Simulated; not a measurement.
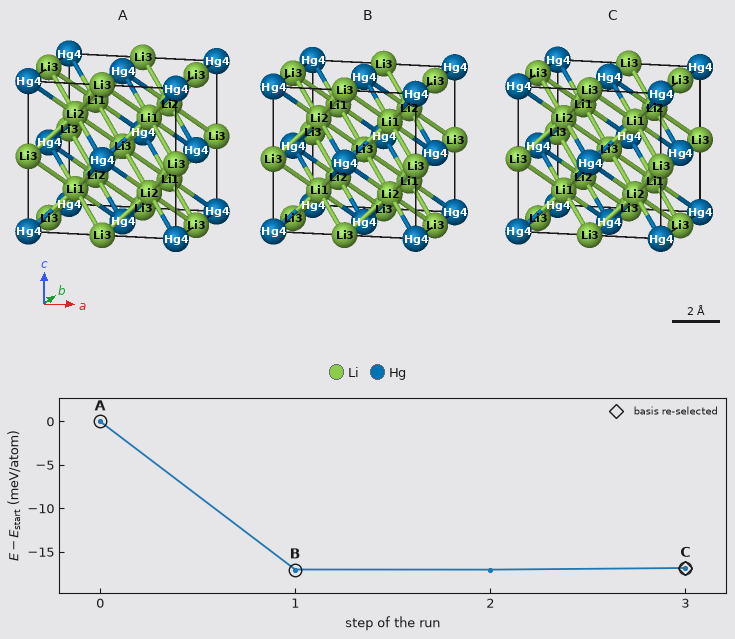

Frames of a relaxation of solid Li3Hg (set up in Fm-3m), marked on the history of the run. The picture is a ball-and-stick view of the conventional cell (4 times the calculation's cell), seen slightly off an axis. Lengths and directions refer to the drawn axes.

Case: relaxed again under DFT LDA, scalar-relativistic, plane waves, PAW.

The calculation used DFT LDA, scalar-relativistic, plane waves, PAW. Set-up: plane-wave cutoff 420 eV; k-point mesh 12 × 12 × 12; occupations gaussian; smearing width 0.1 eV; no spin polarisation; cell and atoms relaxed; force threshold 0.005 eV/Å; at most 50 steps.

> Describe the path.

The atoms keep their places relative to the cell (all moves are under 0.005 Å). The volume changes by −10.1 %, with a = b = c 6.543 → 6.314 Å (−3.5 %). Among the contacts that change: Li1–Li3 2.833 → 2.734 Å, Li1–Hg4 2.833 → 2.734 Å. The space group stays Fm-3m (No. 225). Over 2 accepted moves (3 points after the start) the energy falls by 16.8 meV per atom. All forces vanish by symmetry, so only the cell relaxes. The pressure goes from −2.76 to −0.02 GPa. The SCF was repeated once at an unchanged geometry on a basis and grid sized afresh for the cell, which shifted the energy by 0.2 meV per atom at most. Energy changes below include the shifts from bases selected anew. From step 0 to 1: volume −10.5 %, energy −17.0 meV per atom. From step 1 to 3: volume +0.4 %, energy +0.2 meV per atom.

```tsv
step	E − E(0), meV/atom	pressure, GPa	volume, Å³/atom	note
0	0.00	-2.76	17.506	
1	-17.02	0.12	15.668	
2	-17.03	-0.02	15.736	
3	-16.84	-0.02	15.736	same geometry, new basis
```

Run time: the LDA cell relaxation behind this (4 atoms in its input) took 25 s of wall time on one thread of Arm Neoverse V1. Command: `dft run input.yaml --threads 1 --pin off --max-ram 2560MiB --backend cpu --events-out ev --progress --plain --runs-dir out`. The host was shared, so the time is rough. The program was a development build.
